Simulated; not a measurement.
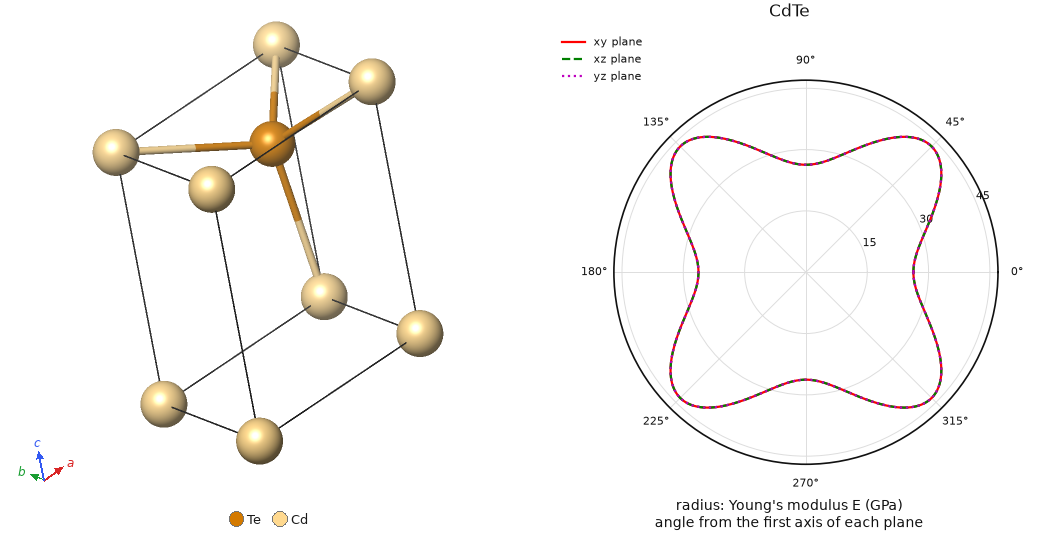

The plot gives the computed Young's modulus as a function of direction in the xy, xz and yz planes for CdTe, space group F-43m (No. 216). The cell is drawn beside the plot.

Structure:
```
CELL_PARAMETERS angstrom
0.00000 3.20500 3.20500
3.20500 0.00000 3.20500
3.20500 3.20500 0.00000
ATOMIC_POSITIONS crystal
Te 0.75000 0.75000 0.75000
Cd 0.00000 0.00000 0.00000
```

Calculation: all-electron LAPW DFT, no spin polarisation; elastic constants in Voigt order on the axes of the given cell. Level: LDA.

```json
{"setting": "k mesh", "value": "5×5×5"}
{"setting": "occupations", "value": "Fermi–Dirac"}
{"setting": "smearing width", "value": "0.05 eV"}
{"setting": "potentials", "value": "all electron LAPW, scalar relativistic"}
{"setting": "wave cutoff", "value": "280.2 eV"}
{"setting": "density cutoff", "value": "1121 eV"}
{"setting": "program settings", "value": "basis error eV/atom 0.001"}
```

> Between which limits does E lie over all directions?

Over all directions E runs from 26 to 56 GPa, a ratio of 2.1.

> What is E along the Cartesian axes and along their diagonal?

E is 26 GPa along x, y and z alike, and 56 GPa along the body diagonal x + y + z.

The LDA elastic-constant run behind this (2 atoms in its input) took 2.2 min of wall time on one thread of Arm Neoverse V1, with a peak memory of 0.34 GiB. The command was `dft run input.yaml --threads 1 --pin off --max-ram 3072MiB --backend cpu --events-out ev --progress --plain --runs-dir out`. The host was shared, and the program was a development build.
